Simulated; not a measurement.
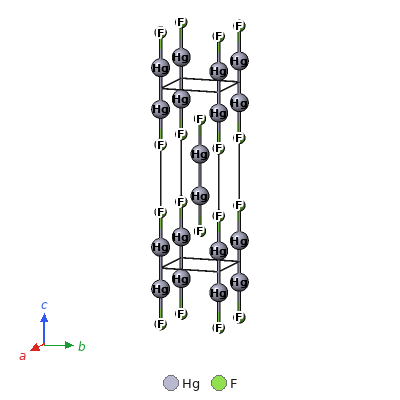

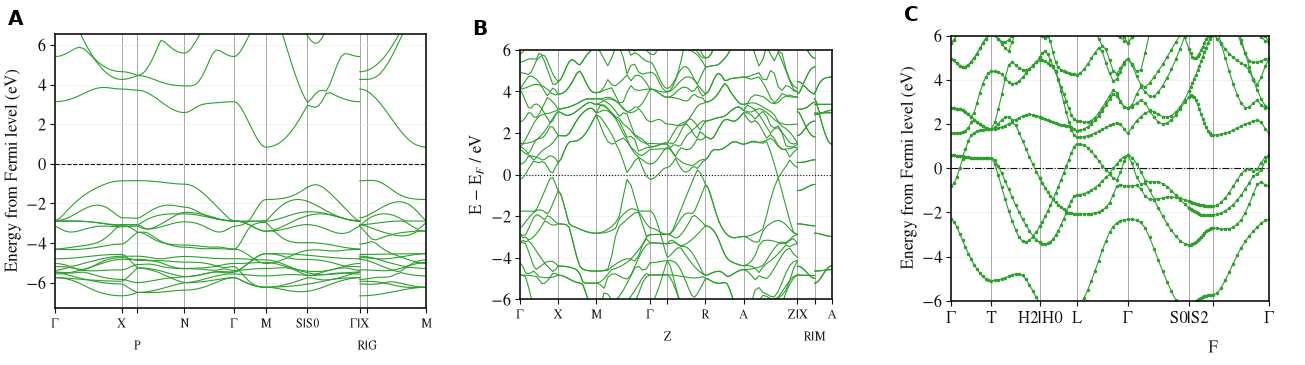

The first picture shows a structure, the second three computed band structures of different materials (energies from the Fermi level, put mid-gap where there is a gap). The structure was calculated with DFT PBEsol, scalar-relativistic, plane waves, PAW, no spin polarisation.

> Which plot belongs to the structure shown?

A. The structure is HgF, space group I4/mmm (No. 139), 4 atoms in the cell, and the calculation gives a gap of 1.7 eV. The others: B is HfGeS, space group P4/nmm (No. 129), 6 atoms in the cell (r2SCAN, metal); C is Li3Ga2, space group R-3m, 5 atoms in the cell (r2SCAN, metal).

Time and hardware: 3 timed runs behind this (inputs of 4 to 6 atoms) took 89 s to 6.3 min of wall time each, on one thread of various Arm Neoverse and Intel Xeon processors. The hosts were shared, and the program was a development build.
